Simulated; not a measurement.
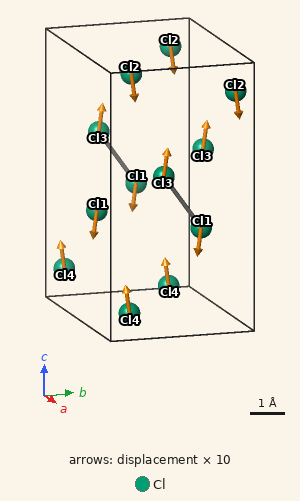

A relaxation of crystalline Cl (set up in Cmce). The starting structure is drawn; orange arrows show the displacements (the part carried along by the change of the cell is left out), magnified 10 times.

The picture is a ball-and-stick view of the conventional cell (2 times the calculation's cell), seen slightly off an axis. Lengths and directions refer to the drawn axes.

The run lets cell and atoms move.

These are results of Kohn-Sham DFT of a periodic cell, PBEsol, built-in PAW, not measurements.

The input:
```yaml
crystal:
  lattice:
    - [3.145, -2.25, 0.0]
    - [3.145, 2.25, 0.0]
    - [0.0, 0.0, 8.21]
  atoms:
    - { symbol: Cl, position: [0.37, 0.63, 0.4] }
    - { symbol: Cl, position: [0.13, 0.87, 0.9] }
    - { symbol: Cl, position: [0.63, 0.37, 0.6] }
    - { symbol: Cl, position: [0.87, 0.13, 0.1] }
hamiltonian:
  xc: pbesol
  pseudopotentials: { kind: paw }
kpoints:
  mp_grid: { grid: [7, 7, 4] }
scf:
  occupations: { method: fermi_dirac, width: 0.05 }
output:
  forces: true
  stress: true
  eigenvalues: true
  write_density: true
  write_potential: true
  elf: true
  volumetric_format: npy
relax:
  f_tol: 0.01
  max_steps: 40
  cell: { stress_tol: 0.05 }
```

Run as
```bash
dft run input.yaml --threads 2 --pin off --max-ram 5632MiB --backend cpu --events-out ev --progress --plain --runs-dir out
```

What happened in the run?

The largest moves relative to the cell, 0.090 Å, are those of Cl1, Cl2, Cl3 and Cl4. Cl4 goes along [0 −1 3]. The drawn cell changes as follows: a 6.290 → 6.906 Å (+9.8 %), b 4.500 → 3.884 Å (−13.7 %), c 8.210 → 8.005 Å (−2.5 %); the volume changes by −7.6 %. Near-neighbour distances that change, for instance: Cl1–Cl3 2.016 → 2.033 Å. The space group stays Cmce (No. 64). Over 7 accepted moves (9 points after the start) the energy falls by 26.7 meV per atom. Largest force component: 0.16 eV/Å at the start, 0.0036 eV/Å at the end. The pressure goes from −0.85 to −0.01 GPa. The line search rejected the trial step at point 2 of the run, counted from 0. The SCF was repeated once at an unchanged geometry on a basis and grid sized afresh for the cell, which shifted the energy by 0.1 meV per atom at most.

Limits of the set-up: without a dispersion correction the spacing of layers or molecules that only dispersion holds together is unreliable.

Cost: the PBEsol cell relaxation behind this (4 atoms in its input) took 29 s of wall time on 2 threads of Arm Neoverse V2, with a peak memory of 0.4 GiB. The host was shared, so the time is rough. The program was a development build.
